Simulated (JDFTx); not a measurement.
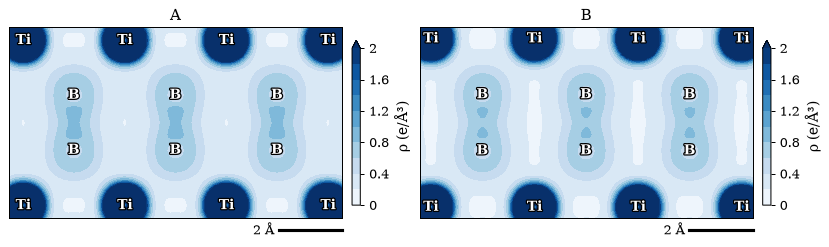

TiB2. The valence pseudo-density of two cells that differ in size, on the (110) plane of each (indices in the axes of the calculation cell), at one length scale and on one colour scale; one has 8.4 and the other 8.9 Å³ an atom.

Level of theory: Kohn-Sham DFT of a periodic cell, PBE, PseudoDojo-SR-PBE-0.5-standard (JDFTx).

In a pseudopotential calculation such maps are meaningful between the atoms, not at the nuclei.

The larger cell:

```xyz
3
Lattice="3.0691 0.0000 0.0000 -1.5345 2.6579 0.0000 0.0000 0.0000 3.2709" Properties=species:S:1:pos:R:3 pbc="T T T"
Ti    0.0000    0.0000    0.0000
B     1.5345    0.8860    1.6354
B     0.0000    1.7719    1.6354
```

The smaller cell: a = 3.009 Å, b = 3.009 Å, c = 3.207 Å, α = 90.00°, β = 90.00°, γ = 120.00°.

**Which is the denser cell? Describe the effect of the change.**

Panel A is the smaller cell, by 6 % in volume. From the larger cell to the smaller, Ti–B goes from 2.41 to 2.36 Å, and the density at its midpoint from 0.31 to 0.34 e/Å³; B–B goes from 1.77 to 1.74 Å; the pressure goes from −9 to 6 GPa.

Run times: of two timed runs behind this (PBE equation of state; inputs of 3 atoms), the shorter took 1.9 min of wall time and the longer 2.2 min, on one thread of Arm Neoverse V1. Launch command: `jdftx -c 1 -i TiB2.in -o TiB2.out`. The hosts were shared with other jobs, which can slow a run.
